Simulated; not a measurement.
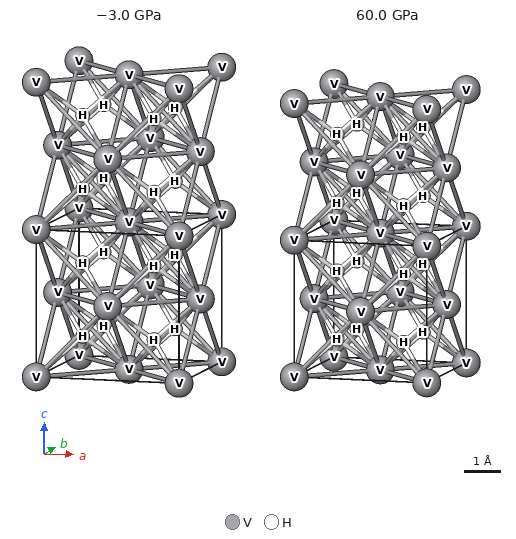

A crystal of VH$_{2}$ (set up in Fm-3m), relaxed (cell and atoms) at several target pressures. The picture shows the first and the last member. A ball-and-stick model of the conventional cell (4 times the calculation's cell), repeated 1 × 1 × 2 with one cell outlined, seen slightly off an axis. Lengths and directions refer to the drawn axes.

Computed with an electronic-structure code: DFT PBEsol, scalar-relativistic, plane waves, PAW. Settings: plane-wave cutoff 420 eV; k-point mesh 18 × 18 × 18; occupations gaussian; smearing width 0.1 eV; no spin polarisation; cell and atoms relaxed; force threshold 0.008 eV/Å.

```tsv
pressure (GPa)	volume (Å³/atom)	a (Å)
−3.0	6.116	4.187
0.0	6.017	4.164
3.0	5.924	4.143
8.0	?	?
15.0	5.617	4.070
30.0	5.318	3.996
60.0	4.885	3.885
```

> Estimate the missing row from the others, and compare with the calculation.

Murnaghan's form V = V₀(1 + B′P/B₀)^(−1/B′), with V₀ = 6.017 Å³ from the row at zero pressure, fits the other rows with B₀ = 191 GPa and B′ = 3.69 (largest miss 0.002 Å³). At 8.0 GPa it gives 6.017 × (1 + 3.69 × 8.0/191)^(−1/3.69) = 5.787 Å³ per atom. The calculation gives 5.787 Å³/atom (a = 4.110 Å). The estimate is right to the digits shown. From the first member to the last: V–V 2.961 → 2.747 Å, H–V 1.813 → 1.682 Å.

The whole series:

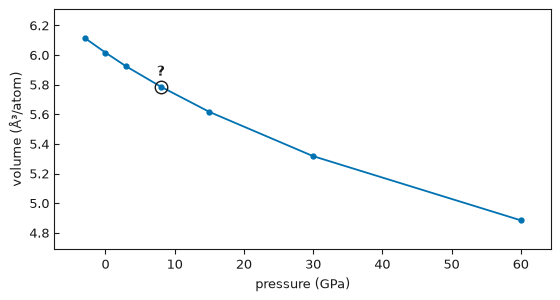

Each member starts from this one structure; whether another phase lies lower wasn't checked.

Run times: 7 of the runs behind this (inputs of 3 atoms) took 5.1 to 7.6 s of wall time each (median 6.2 s), on one thread of Arm Neoverse V2 or Intel Xeon 6975P-C (Granite Rapids). Of these: PBEsol cell relaxation, 5.1 s. Launch command: `dft run input.yaml --threads 1 --pin off --max-ram 2560MiB --backend cpu --events-out ev --progress --plain --runs-dir out`. The hosts were shared, so the times are rough. The program was a development build.
